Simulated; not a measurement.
## Electronic structure of GaP (slab) in real space

The calculation's input:

```
crystal:
  lattice:
    - [7.7015734665, 0.0, 0.0]
    - [-3.8507867332, 6.6697582711, 0.0]
    - [0.0, 0.0, 23.0743469535]
  atoms:
    - { symbol: P, position: [0.5, 0.0, 0.3467053701] }
    - { symbol: P, position: [0.5, 0.5, 0.3467053701] }
    - { symbol: P, position: [0.0, 0.0, 0.3467053701] }
    - { symbol: P, position: [0.0, 0.5, 0.3467053701] }
    - { symbol: Ga, position: [0.1666666667, 0.8333333333, 0.3807708434] }
    - { symbol: Ga, position: [0.1666666667, 0.3333333333, 0.3807708434] }
    - { symbol: Ga, position: [0.6666666667, 0.8333333333, 0.3807708434] }
    - { symbol: Ga, position: [0.6666666667, 0.3333333333, 0.3807708434] }
    - { symbol: P, position: [0.6666666667, 0.8333333333, 0.4829672633] }
    - { symbol: P, position: [0.6666666667, 0.3333333333, 0.4829672633] }
    - { symbol: P, position: [0.1666666667, 0.8333333333, 0.4829672633] }
    - { symbol: P, position: [0.1666666667, 0.3333333333, 0.4829672633] }
    - { symbol: Ga, position: [0.3333333333, 0.6666666667, 0.5170327367] }
    - { symbol: Ga, position: [0.3333333333, 0.1666666667, 0.5170327367] }
    - { symbol: Ga, position: [0.8333333333, 0.6666666667, 0.5170327367] }
    - { symbol: Ga, position: [0.8333333333, 0.1666666667, 0.5170327367] }
    - { symbol: P, position: [0.8333333333, 0.6666666667, 0.6192291566] }
    - { symbol: P, position: [0.8333333333, 0.1666666667, 0.6192291566] }
    - { symbol: P, position: [0.3333333333, 0.6666666667, 0.6192291566] }
    - { symbol: P, position: [0.3333333333, 0.1666666667, 0.6192291566] }
    - { symbol: Ga, position: [0.5, 0.5, 0.6532946299] }
    - { symbol: Ga, position: [0.5, 0.0, 0.6532946299] }
    - { symbol: Ga, position: [0.0, 0.5, 0.6532946299] }
    - { symbol: Ga, position: [0.0, 0.0, 0.6532946299] }
basis:
  ecutwfc: 420
kpoints:
  mp_grid: { grid: [3, 3, 1] }
hamiltonian:
  xc: pbe
  dispersion: d3bj
scf:
  occupations: { method: gaussian, width: 0.05 }
output:
  forces: true
  eigenvalues: true
  write_density: true
  write_potential: true
  elf: true
  volumetric_format: npy
relax:
  adjacent_minimum: "off"
  f_tol: 0.03
  max_steps: 70
  constraints: [{ sites: [0, 1, 2, 3, 4, 5, 6, 7, 8, 9, 10, 11] }]
efield:
  axis: 3
  dipole_correction: true
  ramp_width: 0.04
```

Command:

```sh
dft run input.yaml --threads 4 --pin off --max-ram 10240MiB --backend cpu --events-out ev --progress --plain --runs-dir out
```

The fields are those of the run's last geometry, not of the input's.

Relaxed with some atoms or directions held in place (force components of up to 0.8 eV/Å remain).

These are results of DFT PBE+D3(BJ), scalar-relativistic, plane waves, PAW, not measurements.

The density is the valence pseudo-density of a PAW calculation; it isn't the true density close to the nuclei.

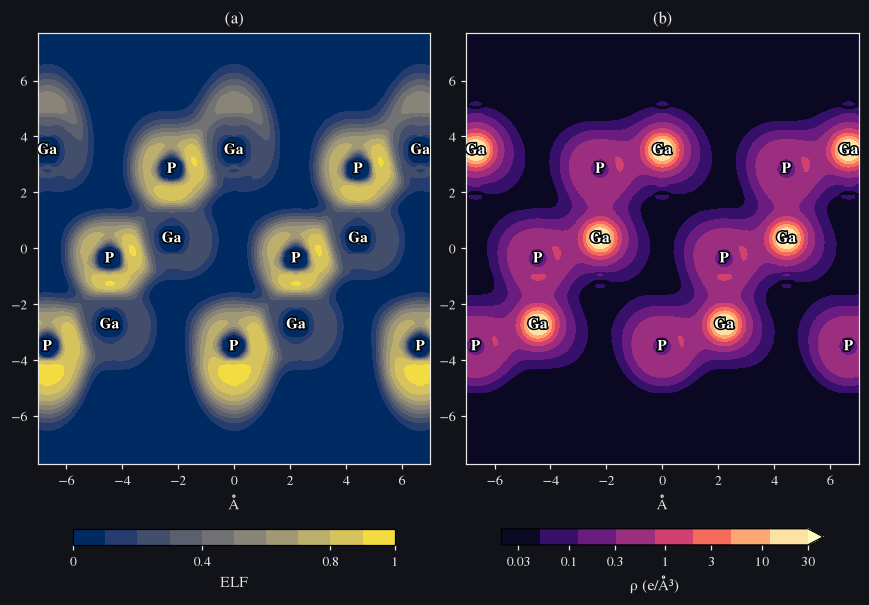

Figure 1. (a) ELF; (b) valence charge density (pseudo) on the (110) plane of the calculation cell, a cut from vacuum to vacuum.

### Describe what can be read from this map.

The plane passes through P and Ga nuclei. Ga–P (2.34 Å): the density is about 0.57 e/Å³ at the midpoint; the ELF peaks at about 0.90 in the valence shell of P, 0.9 Å from its nucleus, and is about 0.75 at the midpoint. Ga–P (2.48 Å): the density is about 0.44 e/Å³ at the midpoint, with its minimum of 0.39 e/Å³ about 1.1 Å from Ga; the ELF peaks at about 0.90 in the valence shell of P, 0.9 Å from its nucleus, and is about 0.65 at the midpoint. The density dies away to nearly zero in the vacuum. The ELF also peaks beside P, away from the bonds: lone-pair regions. The features right at Ga lie inside the PAW spheres, where the map follows smoothed inner orbitals and isn't to be read closely.

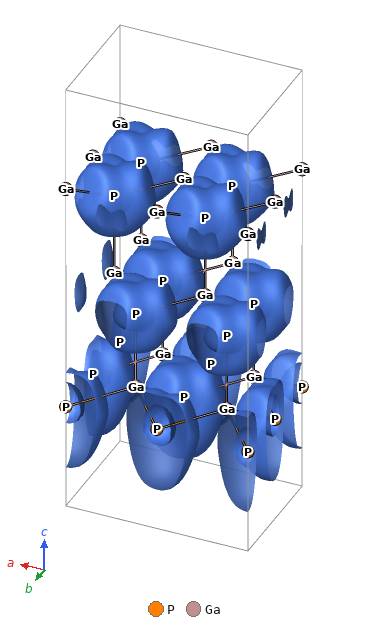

Figure 2. Isosurface of the ELF at 0.65 (blue), seen at an oblique angle. Only the valence region is drawn (cores and ρ < 0.01 e/Å³ removed). Sticks mark near contacts.

### What do the ELF domains correspond to?

The surface consists of twelve regions on P in which the atom's valence shell and bonds are merged, counted in one cell of 24 atoms. Counts are for one cell; the picture repeats the cell along the surface. Profiles from the grid: Ga–P (2.32 Å): the ELF peaks at about 0.90 in the valence shell of P, 0.9 Å from its nucleus, and is about 0.75 at the midpoint.

### Does the calculation give a band gap?

It is gapless in this calculation (a metal or semimetal).

Run time: a run of the PBE+D3(BJ) relaxation behind this (24 atoms in its input) needed 60 s on 4 threads of Arm Neoverse V2, with a peak memory of 2.2 GiB. The host was shared, and the program was a development build.
